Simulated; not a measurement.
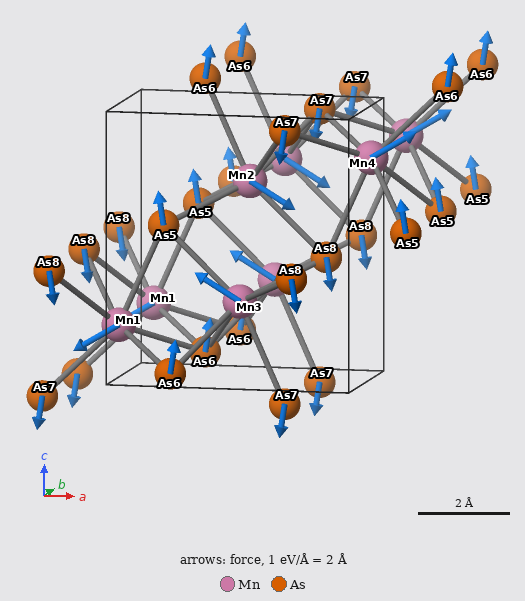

Starting geometry of solid MnAs (set up in Pnma) with the computed forces as blue arrows. A ball-and-stick model of the cell of the calculation, repeated 1 × 2 × 1 with one cell outlined, seen slightly off an axis.

The start goes back to a measured structure.

These are results of DFT, PAW plane waves, PBE, not measurements. Set-up: plane-wave cutoff 420 eV; k-point mesh 4 × 6 × 3; occupations fermi dirac; smearing width 0.0109 eV; collinear spin; cell and atoms relaxed; at most 60 steps.

Question: Is this structure relaxed? If not, where do the atoms go?

Answer: It isn't relaxed: the largest force vector, on Mn atoms, is 0.60 eV/Å. The atoms end up moving mostly along the starting forces (cosine between the two patterns 0.96). The largest moves relative to the cell, 0.086 Å, are those of Mn1, Mn2, Mn3 and Mn4. Mn4 goes along [1 0 1]. By element the largest moves are Mn 0.086 Å, As 0.077 Å. The drawn cell changes as follows: a 5.523 → 5.510 Å (−0.2 %), b 3.431 → 3.436 Å (+0.1 %), c 6.134 → 6.007 Å (−2.1 %); the volume changes by −2.2 %. Some distances before and after: Mn1–As5 2.489 → 2.582 Å, Mn1–As8 2.519 → 2.456 Å, Mn1–As7 2.402 → 2.358 Å, Mn1–As6 2.461 → 2.473 Å. Bond angles that change, for instance: As6–Mn1–As8 163.3° → 158.7°, As5–Mn1–As6 91.9° → 88.0°, Mn1–As7–Mn4 76.1° → 72.5°. The space group stays Pnma (No. 62). After 5 accepted moves (6 points after the start) the energy has fallen by 24.3 meV per atom. The largest force component goes from 0.52 to 0.0024 eV/Å. Pressure: −2.99 GPa at the start and −0.02 GPa at the end. At 1 point the geometry stayed and the basis and grid were re-selected for the new cell (energy shift of 0.1 meV per atom at most each time).

Run time: the run behind this (8 atoms in its input) took 3.2 min on 2 threads of Arm Neoverse V1, with a peak memory of 0.64 GiB. The command was `dft run input.yaml --threads 2 --pin off --max-ram 4096MiB --backend cpu --events-out ev --progress --plain --runs-dir out`. The host was shared with other jobs. The program was a development build.
